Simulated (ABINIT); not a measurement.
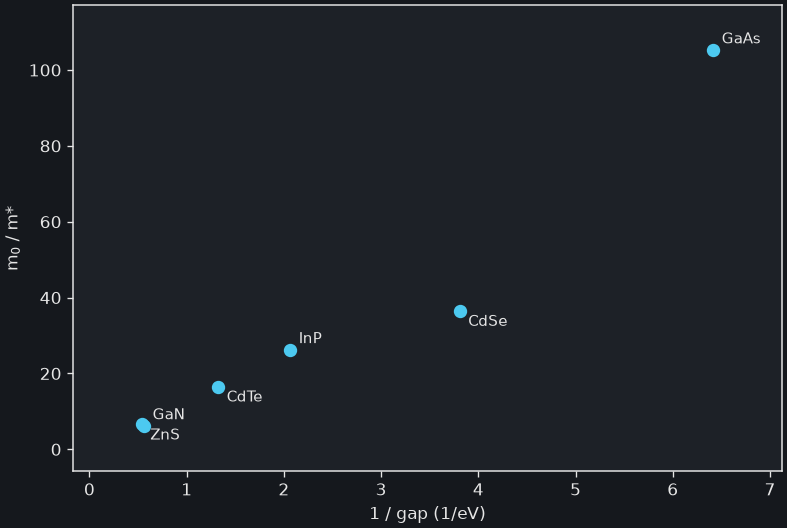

Inverse electron mass at the conduction-band bottom at Γ (harmonic mean of the principal masses, from density-functional perturbation theory in ABINIT) against the inverse direct gap on the same cell, functional and potentials, for zincblende compounds. No spin polarisation, no spin-orbit coupling; potentials: JTH PAW LDA v2.0, PseudoDojo NC SR LDA v0.4.1 standard, PseudoDojo NC SR PBE v0.5 stringent and PseudoDojo NC SR PBEsol v0.4 stringent.

Question: How does the electron mass follow the gap?

Answer: The two-band k·p rule m0/m* = 1 + Ep/Eg turns each pair into an energy Ep: GaAs 16.2, CdSe 9.3, InP 12.2, CdTe 11.7, GaN 9.2 and ZnS 10.3 eV, with a median of 11.0 eV. Ep varies from compound to compound, so the gap fixes the mass only roughly.

```
compound  functional  a (Å)  gap at Γ (eV)   m*/m0
    GaAs         PBE  5.747          0.156  0.0095
    CdSe         LDA  6.141          0.262  0.0274
     InP         LDA  5.861          0.484   0.038
    CdTe      PBEsol  6.410          0.753   0.060
     GaN         LDA  4.507          1.769   0.162
     ZnS         LDA  5.404          1.851   0.153
```

This Ep is only what the two-band rule gives at this level of theory; tabulated Kane energies are larger. An understated gap makes such a mass too light. Spin-orbit coupling is left out, which matters for Te, In, Se and As. The usual form of CdSe is wurtzite, though both occur. The usual form of GaN is wurtzite.

Run times: 12 timed runs behind this (inputs of 2 atoms) took 9 s to 7.5 min of wall time each (median 26 s), on one thread of various AMD EPYC, Arm Neoverse and Intel Xeon processors. For example: LDA single point (4 runs), 9 to 27 s each; PBEsol single point, 91 s; PBE single point, 2.2 min. Launch command: `abinit run.abi > log 2>&1`. The times give a sense of scale, and aren't a controlled comparison. The hosts were shared with other jobs, which can slow a run.
